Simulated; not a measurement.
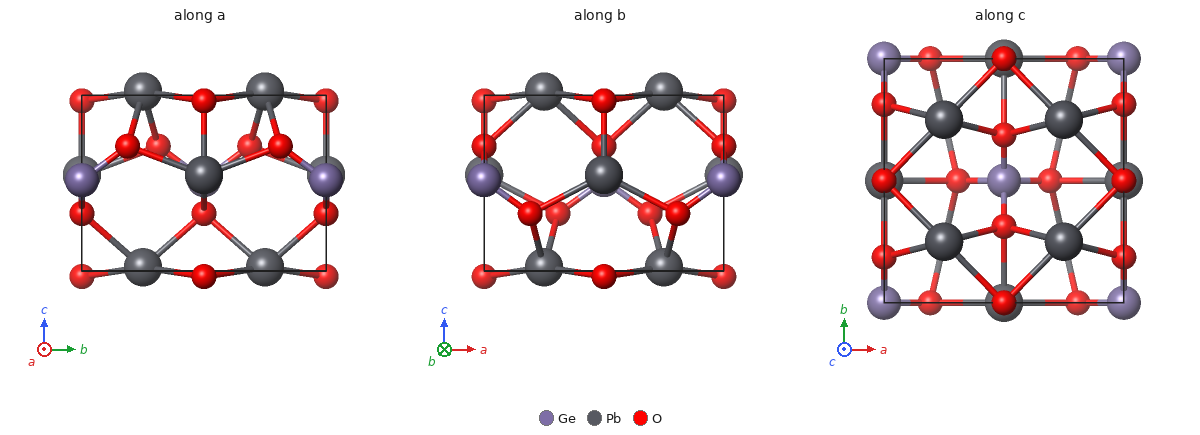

Structure drawing (ball-and-stick), viewed along the a axis, along the b axis and along the c axis. Lines trace the edges of the conventional unit cell.

Lattice: a = 7.49 Å, b = 7.62 Å, c = 5.49 Å, α = 90.00°, β = 90.00°, γ = 90.00°.

The bonds drawn are Ge–O up to 2.24 Å, O–Pb up to 2.76 Å (cut-off distances).

The composition is GePb₃O₅.

> Give the crystal system and centring.

Base-centred orthorhombic.

> Identify the space group.

Cmm2 (No. 35).

> Describe the environment of the Ge atoms.

Four O in a tetrahedral arrangement at about 1.8 Å.

> What is the dimensionality of the bonded network?

The bonds build a three-dimensional framework.

The cell started as a structure listed in the Materials Project. It is drawn as it came out of a relaxation with the program, DFT, PBE-D3(BJ), plane waves, PAW.

Time and hardware: the PBE-D3(BJ) relaxation behind this (9 atoms in its input) took 82 s of wall time on 4 threads of Intel Xeon at 2.5 GHz (Skylake/Cascade Lake), with a peak memory of 0.59 GiB. The host was shared with other jobs. The program was a development build.
